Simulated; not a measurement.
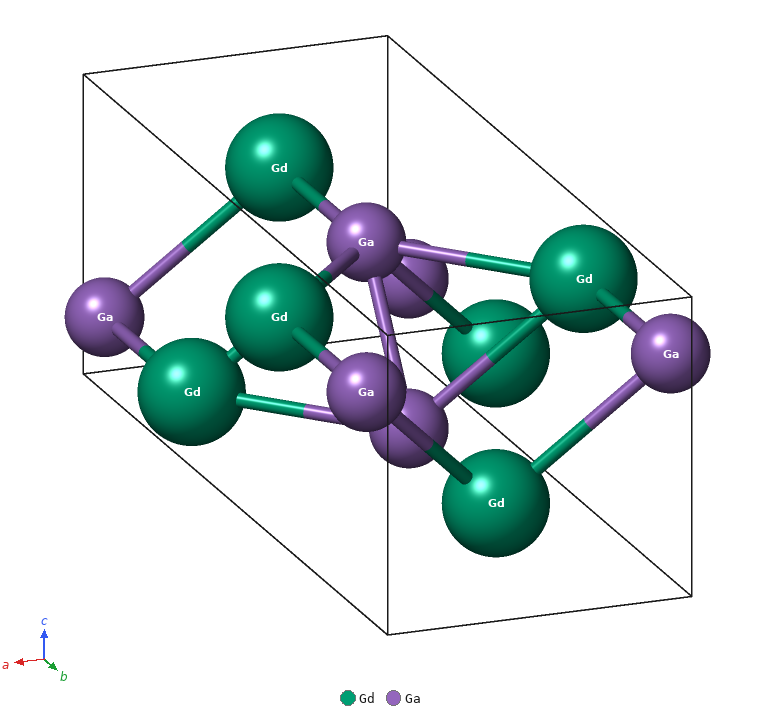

The figure gives a ball-and-stick picture of the atoms, viewed along [111]. The outline marks the conventional unit cell.

The cell measures a = 4.392 Å, b = 11.434 Å, c = 4.277 Å, α = 90.00°, β = 90.00°, γ = 90.00°.

Bonds shown: Ga–Ga up to 2.98 Å, Ga–Gd up to 3.56 Å (cut-off distances).

### Count the atoms and give the formula.

GdGa. The cell holds 4 Gd, 4 Ga, counting shared atoms by their share.

### Lattice type?

Base-centred orthorhombic.

### How do the bonded atoms link up through the crystal?

The bonds build a three-dimensional framework.

Its origin is a structure listed in the Materials Project. The cell was then strained or its atoms displaced on purpose. A calculation with the program used it as input.

At this level of theory the cell isn't at rest (stretched, at -4 GPa), so its distances can differ from those at equilibrium, the more so the softer the solid.

Cost: the run behind this (4 atoms in its input) needed 19 s of wall time on 2 threads of AMD EPYC 7B13 (Zen 3), with a peak memory of 0.74 GiB. The host was shared, so the time is rough. The program was a development build.
